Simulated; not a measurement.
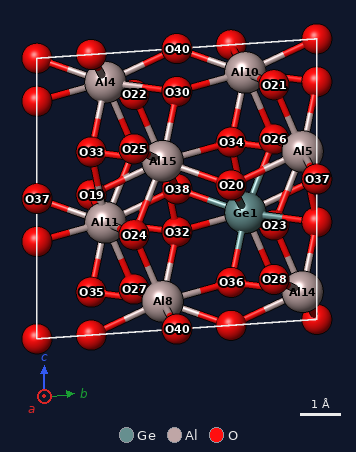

A defect cell of composition Al₁₅GeO₂₄, before the relaxation. A ball-and-stick model of the cell of the calculation (origin shifted), seen along the a axis.

These are results of DFT PBE, scalar-relativistic, plane waves, PAW, not measurements.

(plane-wave cutoff 420 eV; k-point mesh 2 × 2 × 2; occupations gaussian; smearing width 0.02 eV; mesh shifted by (0.5, 0.5, 0.5); collinear spin; atoms relaxed in a fixed cell; force threshold 0.03 eV/Å; at most 40 steps)

```
Ge Al O
1.0
    -4.80860   -2.77625    4.37491
     4.80860   -2.77625    4.37491
     0.00000    5.55249    4.37491
Ge Al O
1 15 24
Direct
  0.14787 0.14787 0.14787
  0.64787 0.64787 0.14787
  0.64787 0.14787 0.64787
  0.14787 0.64787 0.64787
  0.35213 0.35213 0.35213
  0.85213 0.85213 0.35213
  0.85213 0.35213 0.85213
  0.35213 0.85213 0.85213
  0.64787 0.64787 0.64787
  0.14787 0.14787 0.64787
  0.14787 0.64787 0.14787
  0.64787 0.14787 0.14787
  0.85213 0.85213 0.85213
  0.35213 0.35213 0.85213
  0.35213 0.85213 0.35213
  0.85213 0.35213 0.35213
  0.40308 0.59692 0.75000
  0.90308 0.09692 0.75000
  0.90308 0.59692 0.25000
  0.40308 0.09692 0.25000
  0.40308 0.25000 0.59692
  0.90308 0.75000 0.59692
  0.90308 0.25000 0.09692
  0.40308 0.75000 0.09692
  0.59692 0.75000 0.40308
  0.09692 0.25000 0.40308
  0.09692 0.75000 0.90308
  0.59692 0.25000 0.90308
  0.75000 0.40308 0.59692
  0.25000 0.90308 0.59692
  0.25000 0.40308 0.09692
  0.75000 0.90308 0.09692
  0.25000 0.59692 0.40308
  0.75000 0.09692 0.40308
  0.75000 0.59692 0.90308
  0.25000 0.09692 0.90308
  0.59692 0.40308 0.25000
  0.09692 0.90308 0.25000
  0.09692 0.40308 0.75000
  0.59692 0.90308 0.75000
```

### Where does the relaxation end?

The largest moves, 0.15 Å, are those of O23, O36 and O38. O38 goes roughly along [0 −3 2]. Largest moves by element: O 0.15 Å, Ge 0.11 Å, Al 0.04 Å. The cell stays as it was. Some distances before and after: Ge1–O20 1.991 → 2.149 Å, Ge1–O23 1.874 → 1.978 Å, Al10–O36 1.991 → 1.921 Å, Al6–O25 1.991 → 1.945 Å. Among the angles between lasting bonds that change: O20–Ge1–O23 164.2° → 157.8°, Al7–O23–Al16 132.2° → 138.5°, Ge1–O23–Al12 132.2° → 126.3°. After 4 geometry steps the energy has fallen by 0.966 eV per cell of the calculation. The largest force component goes from 2.5 to 0.024 eV/Å.

The end point in the same view:

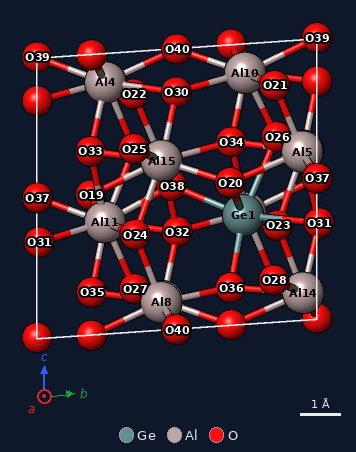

Limits of the set-up: the periodic images lie only 7.1 Å apart, so the values are limited by the cell's size.

Cost: the PBE relaxation behind this (40 atoms in its input) took 35 s on 8 threads of Arm Neoverse V1, with a peak memory of 1.2 GiB. Command: `dft run input.yaml --threads 8 --pin off --max-ram 16384MiB --backend cpu --events-out ev --progress --plain --runs-dir out`. The host was shared, so the time is rough. The program was a development build.
